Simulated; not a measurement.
**K3BrO: single points about a listed cell**

Aim: see how energy, forces, stress and gap of K3BrO answer to random distortions, swapped elements, distortions that keep the symmetry, other functionals. Nothing is relaxed unless a step says so.

Computed with an electronic-structure code (DFT PBE, scalar-relativistic, plane waves, PAW, unless a step's input says otherwise).

## (1) The structure to begin with

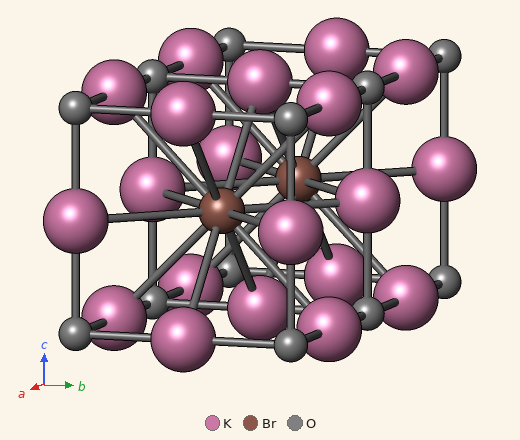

The starting structure, seen slightly off an axis (potassium pink, bromine brown, oxygen grey). 2×1×1 cells are drawn. Atoms on the faces are drawn again on the opposite ones.

Coordinates:

```cif
data_structure
_symmetry_space_group_name_H-M 'P 1'
_symmetry_Int_Tables_number 1
_cell_length_a 5.1903
_cell_length_b 5.1903
_cell_length_c 5.1903
_cell_angle_alpha 90.000
_cell_angle_beta 90.000
_cell_angle_gamma 90.000
_cell_volume 139.82
loop_
_atom_site_label
_atom_site_type_symbol
_atom_site_fract_x
_atom_site_fract_y
_atom_site_fract_z
_atom_site_occupancy
K1 K 0.00000 0.00000 0.50000 1
K2 K 0.00000 0.50000 0.00000 1
K3 K 0.50000 0.00000 0.00000 1
Br1 Br 0.50000 0.50000 0.50000 1
O1 O 0.00000 0.00000 0.00000 1
```

The structure comes from the Materials Project (structure only).

## (2) Functional and cell changed: r2SCAN

What differs from the listed cell: strain xx, yy, zz, yz, xz, xy = -3.1, -3.1, -3.1, +0.0, +0.0, +0.0 %.

Input file input.yaml:

```yaml
crystal:
  lattice:
    - [5.0291063125, 0.0, 0.0]
    - [0.0, 5.0291063125, 0.0]
    - [0.0, 0.0, 5.0291063125]
  atoms:
    - { symbol: K, position: [0.0, 0.0, 0.5] }
    - { symbol: K, position: [0.0, 0.5, 0.0] }
    - { symbol: K, position: [0.5, 0.0, 0.0] }
    - { symbol: Br, position: [0.5, 0.5, 0.5] }
    - { symbol: O, position: [0.0, 0.0, 0.0] }
basis:
  ecutwfc: 500
kpoints:
  mp_grid: { grid: [6, 6, 6] }
hamiltonian:
  xc: r2scan
scf:
  occupations: { method: gaussian, width: 0.02 }
output:
  forces: true
  stress: true
  eigenvalues: true
  populations: true
```

The log of the run, shortened:

```text
Warning: RAYON_NUM_THREADS=1 ignored (pool sized by the plan → 1); use --threads N
[...]
Pseudopotentials: kind: paw
Pseudopotential: K, paw, valence charge 9, recommended cutoff 500 eV (meta_gga), K.paw
Pseudopotential: Br, paw, valence charge 7, recommended cutoff 500 eV (meta_gga), Br.paw
Pseudopotential: O, paw, valence charge 6, recommended cutoff 500 eV (meta_gga), O.paw
Functional definition: r2SCAN
[...]
Crystal: 5 atoms, lattice volume = 127.196 Å³
Basis set: ecut = 500 eV, 3239 PW (Γ), exchange–correlation on 160×160×160 points (64 copies of the dense FFT grid, shifted against one another)
Bands: 25, of which v1, the nominal top of the filled ones, is band 20 counted from 1 (19 counted from 0)
Symmetry: 48 space group operations
Space group: Pm-3m (ITA 221), of the structure as read, at distance tolerance 5.0e-5 Å
k-points: 20 of 216
[...]
SCF iter   1: F=—  HF=-7993.609493 eV  |F-HF|=—  |Δ(HF+E_count)|=         —  Δρ=5.45e-3  dr2=4.56e-2  dr2_τ=5.44e-2  ethr=1.77e-3  ⟨swp⟩=8.0  Hψ=2736  notcnv=0
[...]
SCF iter   7: F=-7993.684303 eV  HF=-7993.684303 eV  |F-HF|=1.57e-9  |Δ(HF+E_count)|=   4.00e-8  Δρ=2.60e-6  dr2=9.23e-9  dr2_τ=1.20e-9  ethr=2.50e-10  ⟨swp⟩=10.0  Hψ=2347  notcnv=0
[...]
SCF converged after 7 iterations
Free energy (F): -7993.684303 eV
[...]
E sigma→0 (E₀):  -7993.684303 eV
Fermi energy:    6.194529 eV
[...]
--- Forces (eV/Å), atoms counted from 1 ---
  atom   1  K      0.00000000     0.00000000    -0.00000000
  atom   2  K      0.00000000     0.00000000     0.00000000
  atom   3  K      0.00000000    -0.00000000     0.00000000
  atom   4  Br     0.00000000    -0.00000000     0.00000000
  atom   5  O     -0.00000000     0.00000000     0.00000000
[...]
--- Stress (GPa, compression-positive) ---
        2.679379       0.000000       0.000000
        0.000000       2.679379       0.000000
        0.000000       0.000000       2.679379
  P = ⅓ Tr σ = 2.6794 GPa (26.794 kbar)
--- Band table (eV; the first three rows and the last of 20) ---
  k-point 0: bands = ["-25.9110", "-25.7706", "-25.7706", "-11.0529", "-10.3667", "-8.9681", "-8.9681", "-8.9681", "-8.6892", "-8.6892", "-8.6892", "-8.2206", "-8.2206", "-8.2206", "1.3204", "1.3204", "1.3204", "5.4371", "5.4371", "5.4371", "6.9516", "8.2832", "8.2832", "10.0317", "10.0317"]
[...]
--- Löwdin populations: 5 sites ---
  site symbol       q [e]
     0      K      8.2166
     1      K      8.2166
     2      K      8.2166
     3     Br      7.6103
     4      O      7.4109
  spilling = 0.008228 (of n_electrons = 40.000000)
```

Wall time 11 s (1 thread of an Arm CPU, shared host); peak memory 0.64 GiB.

Per atom:

```tsv
atom	Löwdin electrons
K1	8.22
K2	8.22
K3	8.22
Br4	7.61
O5	7.41
```

The Löwdin counts miss 0.33 of the 40 electrons, which the atomic orbitals do not span, so they are no charges.

## (3) Functional and cell changed: r2SCAN

The change: strain xx, yy, zz, yz, xz, xy = -0.5, -0.5, -0.5, +0.0, +0.0, +0.0 %.

input.yaml: that of step 2 with these lines changed.

```diff
@@ -2,5 +2,5 @@
   lattice:
-    - [5.0291063125, 0.0, 0.0]
-    - [0.0, 5.0291063125, 0.0]
-    - [0.0, 0.0, 5.0291063125]
+    - [5.1644164952, 0.0, 0.0]
+    - [0.0, 5.1644164952, 0.0]
+    - [0.0, 0.0, 5.1644164952]
   atoms:
@@ -23,2 +23 @@
   eigenvalues: true
-  populations: true
```

The log of the run, shortened:

```text
Warning: RAYON_NUM_THREADS=1 ignored (pool sized by the plan → 1); use --threads N
[...]
[... 5 set-up lines as earlier in the session ...]
[...]
Crystal: 5 atoms, lattice volume = 137.741 Å³
Basis set: ecut = 500 eV, 3431 PW (Γ), exchange–correlation on 160×160×160 points (64 copies of the dense FFT grid, shifted against one another)
Bands: 25, of which v1, the nominal top of the filled ones, is band 20 counted from 1 (19 counted from 0)
[... 1 set-up line as earlier in the session ...]
Space group: Pm-3m (ITA 221), of the structure as read, at distance tolerance 5.2e-5 Å
k-points: 20 of 216
[...]
SCF iter   1: F=—  HF=-7993.717451 eV  |F-HF|=—  |Δ(HF+E_count)|=         —  Δρ=6.00e-3  dr2=6.63e-2  dr2_τ=4.98e-2  ethr=1.77e-3  ⟨swp⟩=7.8  Hψ=2647  notcnv=0
[...]
SCF iter   7: F=-7993.779045 eV  HF=-7993.779045 eV  |F-HF|=3.78e-9  |Δ(HF+E_count)|=   5.99e-8  Δρ=1.76e-6  dr2=4.54e-9  dr2_τ=3.68e-10  ethr=2.50e-10  ⟨swp⟩=4.7  Hψ=1975  notcnv=0
[...]
SCF converged after 7 iterations
Free energy (F): -7993.779045 eV
[...]
E sigma→0 (E₀):  -7993.779045 eV
Fermi energy:    5.414708 eV
[...]
--- Forces (eV/Å), atoms counted from 1 ---
  atom   1  K      0.00000000     0.00000000    -0.00000000
  atom   2  K      0.00000000    -0.00000000     0.00000000
  atom   3  K     -0.00000000    -0.00000000     0.00000000
  atom   4  Br     0.00000000    -0.00000000     0.00000000
  atom   5  O     -0.00000000     0.00000000     0.00000000
[...]
--- Stress (GPa, compression-positive) ---
        0.363744       0.000000       0.000000
       -0.000000       0.363744       0.000000
        0.000000       0.000000       0.363744
  P = ⅓ Tr σ = 0.3637 GPa (3.637 kbar)
--- Band table (eV; the first three rows and the last of 20) ---
[... band rows left out ...]
[...]
```

Wall time 9.9 s (1 thread of an Arm CPU, shared host); peak memory 0.65 GiB.

## (4) A change within the space group

The change: strain xx, yy, zz, yz, xz, xy = -2.3, -2.3, -2.3, +0.0, +0.0, +0.0 %.

input.yaml: that of step 3 with these lines changed.

```diff
@@ -2,5 +2,5 @@
   lattice:
-    - [5.1644164952, 0.0, 0.0]
-    - [0.0, 5.1644164952, 0.0]
-    - [0.0, 0.0, 5.1644164952]
+    - [5.0703170087, 0.0, 0.0]
+    - [0.0, 5.0703170087, 0.0]
+    - [0.0, 0.0, 5.0703170087]
   atoms:
@@ -12,3 +12,3 @@
 basis:
-  ecutwfc: 500
+  ecutwfc: 420
 kpoints:
@@ -16,3 +16,3 @@
 hamiltonian:
-  xc: r2scan
+  xc: pbe
 scf:
```

The log of the run, shortened:

```text
Warning: RAYON_NUM_THREADS=1 ignored (pool sized by the plan → 1); use --threads N
[...]
[... 1 set-up line as earlier in the session ...]
Pseudopotential: K, paw, valence charge 9, recommended cutoff 420 eV (normal), K.paw
Pseudopotential: Br, paw, valence charge 7, recommended cutoff 420 eV (normal), Br.paw
Pseudopotential: O, paw, valence charge 6, recommended cutoff 420 eV (normal), O.paw
Functional definition: PBE
[...]
Crystal: 5 atoms, lattice volume = 130.348 Å³
Basis set: ecut = 420 eV, 2517 PW (Γ), exchange–correlation on 72×72×72 points (8 copies of the dense FFT grid, shifted against one another)
Bands: 25, of which v1, the nominal top of the filled ones, is band 20 counted from 1 (19 counted from 0)
[... 1 set-up line as earlier in the session ...]
Space group: Pm-3m (ITA 221), of the structure as read, at distance tolerance 5.1e-5 Å
k-points: 20 of 216
[...]
SCF iter   1: F=—  HF=-7968.028191 eV  |F-HF|=—  |Δ(HF+E_count)|=         —  Δρ=1.15e-3  dr2=2.71e-3  ethr=1.77e-3  ⟨swp⟩=8.1  Hψ=2687  notcnv=0
[...]
SCF iter   7: F=-7968.026512 eV  HF=-7968.026512 eV  |F-HF|=2.67e-8  |Δ(HF+E_count)|=   2.46e-8  Δρ=5.15e-6  dr2=5.54e-8  ethr=2.50e-10  ⟨swp⟩=6.2  Hψ=2119  notcnv=0
[...]
SCF converged after 7 iterations
Free energy (F): -7968.026512 eV
[...]
E sigma→0 (E₀):  -7968.026512 eV
Fermi energy:    5.923194 eV
[...]
--- Forces (eV/Å), atoms counted from 1 ---
  atom   1  K      0.00000000     0.00000000     0.00000000
  atom   2  K      0.00000000     0.00000000     0.00000000
  atom   3  K     -0.00000000    -0.00000000     0.00000000
  atom   4  Br     0.00000000    -0.00000000    -0.00000000
  atom   5  O     -0.00000000    -0.00000000     0.00000000
[...]
--- Stress (GPa, compression-positive) ---
        2.971190      -0.000000       0.000000
       -0.000000       2.971190       0.000000
        0.000000       0.000000       2.971190
  P = ⅓ Tr σ = 2.9712 GPa (29.712 kbar)
--- Band table (eV; the first three rows and the last of 20) ---
[... band rows left out ...]
[...]
```

It took 3.6 s on 1 thread of an Arm CPU, shared host; peak memory 0.36 GiB.

## (5) Random moves and strain, cell strained

Against the listed cell: strain xx, yy, zz, yz, xz, xy = -1.9, -1.2, +0.5, +1.7, +2.0, +0.1 %; atoms moved by 0.03 Å root mean square, at most 0.04 Å.

Input file input.yaml:

```yaml
crystal:
  lattice:
    - [5.0918047017, 0.007214467, 0.1038052802]
    - [0.007214467, 5.128396063, 0.0869369222]
    - [0.1038052802, 0.0869369222, 5.2147101535]
  atoms:
    - { symbol: K, position: [-0.0037666677, -0.0052309478, 0.4974471433] }
    - { symbol: K, position: [0.0004046037, 0.4984047054, 0.0045566083] }
    - { symbol: K, position: [0.4981927702, 0.0043369663, -0.001281245] }
    - { symbol: Br, position: [0.5017417226, 0.497626325, 0.5033427972] }
    - { symbol: O, position: [0.0034275713, 0.0048610244, -0.0040672305] }
basis:
  ecutwfc: 420
kpoints:
  mp_grid: { grid: [6, 6, 6] }
hamiltonian:
  xc: pbe
scf:
  occupations: { method: gaussian, width: 0.02 }
output:
  forces: true
  stress: true
  eigenvalues: true
```

The log of the run, shortened:

```text
Warning: RAYON_NUM_THREADS=1 ignored (pool sized by the plan → 1); use --threads N
[...]
[... 5 set-up lines as earlier in the session ...]
[...]
Crystal: 5 atoms, lattice volume = 136.077 Å³
Basis set: ecut = 420 eV, 2663 PW (Γ), exchange–correlation on 72×72×72 points (8 copies of the dense FFT grid, shifted against one another)
Bands: 25, of which v1, the nominal top of the filled ones, is band 20 counted from 1 (19 counted from 0)
Symmetry: 1 space group operations
Space group: P1 (ITA 1), of the structure as read, at distance tolerance 5.1e-5 Å
k-points: 112 of 216 (time reversal used)
[...]
SCF iter   1: F=—  HF=-7968.087737 eV  |F-HF|=—  |Δ(HF+E_count)|=         —  Δρ=7.54e-4  dr2=1.12e-3  ethr=1.77e-3  ⟨swp⟩=8.2  Hψ=14758  notcnv=0
[...]
SCF iter   7: F=-7968.085995 eV  HF=-7968.085995 eV  |F-HF|=6.61e-9  |Δ(HF+E_count)|=   1.74e-7  Δρ=4.24e-6  dr2=3.10e-8  ethr=2.50e-10  ⟨swp⟩=6.0  Hψ=11594  notcnv=0
[...]
SCF converged after 7 iterations
Free energy (F): -7968.085995 eV
[...]
E sigma→0 (E₀):  -7968.085995 eV
Fermi energy:    5.527937 eV
[...]
--- Forces (eV/Å), atoms counted from 1 ---
  atom   1  K      0.00944162     0.00682603     0.03792922
  atom   2  K     -0.00448561     0.09728260    -0.02400073
  atom   3  K      0.08723338    -0.01747690    -0.00975196
  atom   4  Br    -0.00553915     0.01921728    -0.02852487
  atom   5  O     -0.08666545    -0.10586419     0.02436528
[...]
--- Stress (GPa, compression-positive) ---
        2.219905      -0.028899      -0.461560
       -0.028899       1.876256      -0.385491
       -0.461560      -0.385491       1.122415
  P = ⅓ Tr σ = 1.7395 GPa (17.395 kbar)
--- Band table (eV; the first three rows and the last of 112) ---
[... band rows left out ...]
[...]
```

Wall time 32 s (1 thread of an Arm CPU, shared host); peak memory 0.53 GiB.

## (6) Substitution of an element, cell strained: Br → Cl, first probe

The change: Cl takes all sites of Br, and lengths are scaled by 0.986 as a first guess of the size; strain xx, yy, zz, yz, xz, xy = -1.5, -1.5, -1.5, +0.0, +0.0, +0.0 %.

Input file input.yaml:

```yaml
crystal:
  lattice:
    - [5.0407569471, 0.0, 0.0]
    - [0.0, 5.0407569471, 0.0]
    - [0.0, 0.0, 5.0407569471]
  atoms:
    - { symbol: K, position: [0.0, 0.0, 0.5] }
    - { symbol: K, position: [0.0, 0.5, 0.0] }
    - { symbol: K, position: [0.5, 0.0, 0.0] }
    - { symbol: Cl, position: [0.5, 0.5, 0.5] }
    - { symbol: O, position: [0.0, 0.0, 0.0] }
basis:
  ecutwfc: 420
kpoints:
  mp_grid: { grid: [4, 4, 4] }
hamiltonian:
  xc: pbe
scf:
  occupations: { method: gaussian, width: 0.1 }
output:
  forces: true
  stress: true
  eigenvalues: true
```

The log of the run, shortened:

```text
[...]
SCF converged after 7 iterations
Free energy (F): -6264.615542 eV
[...]
E sigma→0 (E₀):  -6264.615542 eV
Fermi energy:    5.638697 eV
[...]
--- Forces (eV/Å), atoms counted from 1 ---
  atom   1  K      0.00000000     0.00000000     0.00000000
  atom   2  K      0.00000000     0.00000000     0.00000000
  atom   3  K     -0.00000000    -0.00000000    -0.00000000
  atom   4  Cl     0.00000000    -0.00000000     0.00000000
  atom   5  O      0.00000000     0.00000000    -0.00000000
[...]
--- Stress (GPa, compression-positive) ---
        2.591513      -0.000000       0.000000
       -0.000000       2.591513       0.000000
        0.000000       0.000000       2.591513
  P = ⅓ Tr σ = 2.5915 GPa (25.915 kbar)
--- Band table (eV; the first three rows and the last of 10) ---
  k-point 0: bands = ["-25.0355", "-24.8990", "-24.8990", "-10.6340", "-9.7284", "-8.8368", "-8.8368", "-8.8368", "-8.5600", "-8.5600", "-8.5600", "-8.1396", "-8.1396", "-8.1396", "1.1107", "1.1107", "1.1107", "5.0889", "5.0889", "5.0889", "6.1786", "8.0093", "8.0093", "9.4693"]
[...]
```

Wall time 1.9 s (1 thread of an Arm CPU, shared host); peak memory 0.33 GiB.

## (7) One element swapped, cell strained: Br → Cl

input.yaml: that of step 6 with these lines changed.

```diff
@@ -14,3 +14,3 @@
 kpoints:
-  mp_grid: { grid: [4, 4, 4] }
+  mp_grid: { grid: [6, 6, 6] }
 hamiltonian:
@@ -18,3 +18,3 @@
 scf:
-  occupations: { method: gaussian, width: 0.1 }
+  occupations: { method: gaussian, width: 0.02 }
 output:
```

The log of the run, shortened:

```text
Warning: RAYON_NUM_THREADS=1 ignored (pool sized by the plan → 1); use --threads N
[...]
[... 2 set-up lines as earlier in the session ...]
Pseudopotential: Cl, paw, valence charge 7, recommended cutoff 420 eV (normal), Cl.paw
[... 2 set-up lines as earlier in the session ...]
[...]
Crystal: 5 atoms, lattice volume = 128.082 Å³
Basis set: ecut = 420 eV, 2517 PW (Γ), exchange–correlation on 72×72×72 points (8 copies of the dense FFT grid, shifted against one another)
Bands: 25, of which v1, the nominal top of the filled ones, is band 20 counted from 1 (19 counted from 0)
[... 2 set-up lines as earlier in the session ...]
k-points: 20 of 216
[...]
SCF iter   1: F=—  HF=-6264.617626 eV  |F-HF|=—  |Δ(HF+E_count)|=         —  Δρ=9.56e-4  dr2=2.74e-3  ethr=1.77e-3  ⟨swp⟩=8.0  Hψ=2607  notcnv=0
[...]
SCF iter   7: F=-6264.616349 eV  HF=-6264.616349 eV  |F-HF|=8.06e-9  |Δ(HF+E_count)|=   1.44e-7  Δρ=1.42e-6  dr2=3.42e-9  ethr=2.50e-10  ⟨swp⟩=5.5  Hψ=1835  notcnv=0
[...]
SCF converged after 7 iterations
Free energy (F): -6264.616349 eV
[...]
E sigma→0 (E₀):  -6264.616349 eV
Fermi energy:    5.632456 eV
[...]
--- Forces (eV/Å), atoms counted from 1 ---
  atom   1  K      0.00000000     0.00000000    -0.00000000
  atom   2  K      0.00000000    -0.00000000    -0.00000000
  atom   3  K      0.00000000    -0.00000000     0.00000000
  atom   4  Cl     0.00000000    -0.00000000    -0.00000000
  atom   5  O     -0.00000000     0.00000000     0.00000000
[...]
--- Stress (GPa, compression-positive) ---
        2.590363      -0.000000       0.000000
       -0.000000       2.590363       0.000000
        0.000000       0.000000       2.590363
  P = ⅓ Tr σ = 2.5904 GPa (25.904 kbar)
--- Band table (eV; the first three rows and the last of 20) ---
[... band rows left out ...]
[...]
```

Wall time 3.4 s (1 thread of an Arm CPU, shared host); peak memory 0.36 GiB.

## (8) All points side by side

| step | case | energy (meV/atom) | pressure (GPa) | largest force (eV/Å) | gap on the mesh (eV) |
| --- | --- | --- | --- | --- | --- |
|  | listed cell, run earlier | 0 | 1.0 | 0.00 | 0.95 |
| 2 | functional and cell changed: r2SCAN | n/a | 2.7 | 0.00 | 1.51 |
| 3 | functional and cell changed: r2SCAN | n/a | 0.4 | 0.00 | 1.39 |
| 4 | a change within the space group | +22.9 | 3.0 | 0.00 | 1.04 |
| 5 | random moves and strain, cell strained | +11.0 | 1.7 | 0.14 | 0.93 |
| 7 | one element swapped, cell strained: Br → Cl | n/a | 2.6 | 0.00 | 1.09 |

Energies are counted from the listed cell, with the smearing taken to zero. Other atoms or functionals have another zero of energy (n/a). 

**Reading.** The listed cell carries 1.0 GPa and forces up to 0.00 eV/Å at this level, so it is not this functional's equilibrium. The comparable points lie above the listed cell. The costliest is step 4, at 23 meV/atom. Among the distorted cells of the listed formula and level the largest force, 0.14 eV/Å, acts on O5 in step 5. Among the distorted cells of the listed formula and level the gap runs from 0.93 eV to 1.04 eV.

The gaps are Kohn-Sham values of a semilocal functional, not quasiparticle or optical gaps. Such gaps usually fall short of the measured ones.
